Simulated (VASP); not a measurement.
# TaTi: 7 runs along one coordinate

System: TaTi (Cmmm, 2 atoms in the cell).
Method: Kohn-Sham DFT of a periodic cell, PBEsol, VASP PAW PBE potentials, recommended, no spin polarisation (VASP 6.6.1).

The 7 runs differ only in the geometry, by an even scaling of the cell at fixed fractional positions. The structure derives from a Materials Project entry.

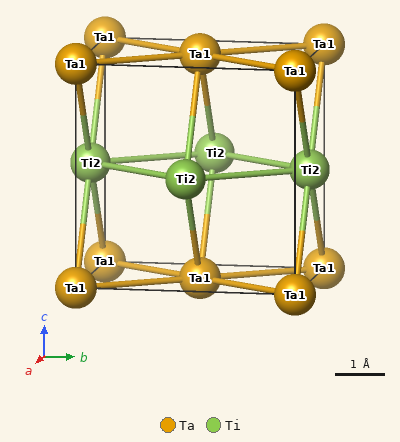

Figure 1. The structure of run 4 (ball-and-stick view of the cell 2 times as large as that of the calculation, set on its symmetry axes, seen slightly off an axis; atoms are numbered from 1 in the order of the input). An atom can appear more than once, as a periodic image.

**INCAR of run 4**
```
PREC = Accurate
ENCUT = 520
EDIFF = 1E-7
ISMEAR = -1
SIGMA = 0.05
LREAL = F
LASPH = T
NELM = 60
ALGO = Normal
ISIF = 2
LWAVE = F
LCHARG = F
GGA = PS
NBANDS = 18
```

**KPOINTS of run 4**
```
Automatic mesh
0
Gamma
  10 10 6
```

**POSCAR of run 4**
```
TaTi
1.0
    1.6328756750     -2.2974926500      0.0000000000
    1.6328756750      2.2974926500      0.0000000000
    0.0000000000      0.0000000000      4.6841286900
Ta Ti
1 1
Direct
    0.0000000000      0.0000000000      0.0000000000
    0.5000000000      0.5000000000      0.5000000000
```

Command:
```bash
cat potpaw_PBE.64/Ta_pv/POTCAR potpaw_PBE.64/Ti_sv/POTCAR > POTCAR
mpirun -np 1 vasp_std > vasp.out
```

Run 6 differs from it as follows:
```diff
-    1.6328756750     -2.2974926500      0.0000000000
-    1.6328756750      2.2974926500      0.0000000000
-    0.0000000000      0.0000000000      4.6841286900
+    1.6543633454     -2.3277262836      0.0000000000
+    1.6543633454      2.3277262836      0.0000000000
+    0.0000000000      0.0000000000      4.7457690310
```

**Results, with one run withheld**

```tsv
run	volume per atom (Å³)	free energy per atom, from the lowest run given (meV)	pressure (GPa)
1	16.518	8.61	5.42
2	16.870	0.58	1.87
3	17.221	0.00	−1.37
4	17.573	6.24	−4.35
5	17.924	18.70	−7.06
6	18.276	?	?
7	18.627	60.26	−11.82
```

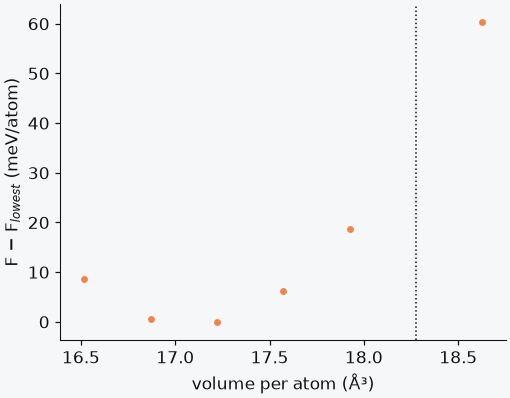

Figure 2. Free energy per atom of the runs given; the dotted line marks run 6.

Fit the runs given and predict run 6.

A cubic polynomial in V^(−2/3) (the Birch–Murnaghan form), fitted to the 6 runs given, misses them by under 0.01 meV per atom. With x = V^(−2/3) − 0.14874 Å⁻², it reads F = 2.9704 − 3457.5 x + 8.3628e+05 x² − 1.8609e+06 x³ (meV per atom). At run 6 it gives 36.90 meV per atom, and the run itself gives 36.88. The slope of the fit gives a pressure −dF/dV of −9.51 GPa there, and the run prints −9.55 GPa. The fit has its minimum at 17.073 Å³ per atom, where V d²F/dV² gives 156 GPa. Cell shape and fractional positions are held, so this is the stiffness under even scaling; the relaxed bulk modulus wasn't computed.

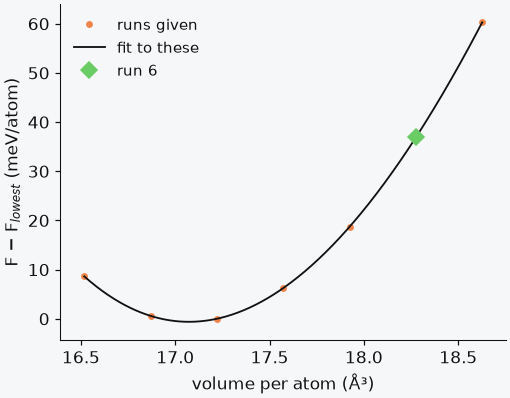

Figure 3. The fit and the withheld run.

**OSZICAR and lines of OUTCAR (run 6)**
```
N       E                     dE             d eps       ncg     rms          rms(c)
DAV:   1     0.217444237977E+03    0.21744E+03   -0.12365E+04  4464   0.142E+03
DAV:   2    -0.638542543442E+01   -0.22383E+03   -0.22028E+03  4688   0.410E+02
DAV:   3    -0.221829093297E+02   -0.15797E+02   -0.15536E+02  7754   0.917E+01
DAV:   4    -0.229228062731E+02   -0.73990E+00   -0.73805E+00  5336   0.163E+01
DAV:   5    -0.229493740800E+02   -0.26568E-01   -0.26560E-01  6594   0.249E+00    0.158E+01
DAV:   6    -0.233240077677E+02   -0.37463E+00   -0.42410E+01  5930   0.346E+01    0.120E+01
DAV:   7    -0.210585173242E+02    0.22655E+01   -0.32929E+01  6378   0.243E+01    0.635E+00
DAV:   8    -0.207106001956E+02    0.34792E+00   -0.22890E+00  5542   0.104E+01    0.114E+00
DAV:   9    -0.207090734817E+02    0.15267E-02   -0.98529E-02  5444   0.266E+00    0.391E-01
DAV:  10    -0.207097539355E+02   -0.68045E-03   -0.73171E-03  5540   0.732E-01    0.168E-01
DAV:  11    -0.207100764270E+02   -0.32249E-03   -0.16363E-03  5460   0.351E-01    0.122E-01
DAV:  12    -0.207099764226E+02    0.10000E-03   -0.77129E-04  5610   0.200E-01    0.326E-02
DAV:  13    -0.207099727614E+02    0.36612E-05   -0.60802E-05  5210   0.497E-02    0.130E-02
DAV:  14    -0.207099691274E+02    0.36340E-05   -0.11927E-05  5800   0.245E-02    0.139E-03
DAV:  15    -0.207099691288E+02   -0.14120E-08   -0.26168E-07  4014   0.442E-03
   1 F= -.20709969E+02 E0= -.20692756E+02  d E =-.344261E-01
[... from OUTCAR:]
  free energy    TOTEN  =       -20.70996913 eV
  energy without entropy =      -20.67554303  energy(sigma->0) =      -20.69275608
 E-fermi :   6.3076     XC(G=0): -12.0402     alpha+bet :-14.2389
  free  energy   TOTEN  =       -20.7099691288 eV
  energy  without entropy=      -20.6755430275  energy(sigma->0) =      -20.69275608
```

Notes: Spin–orbit coupling is left out, which matters for Ta.

Wall time of the runs with 2 atoms in the input: PBEsol equation of state (5 runs), 25 to 26 s each; PBEsol single point, 26 s. They ran on one MPI rank of Intel Xeon 6975P-C (Granite Rapids). The times give a sense of scale, and aren't a controlled comparison. The hosts were shared with other jobs, which can slow a run.
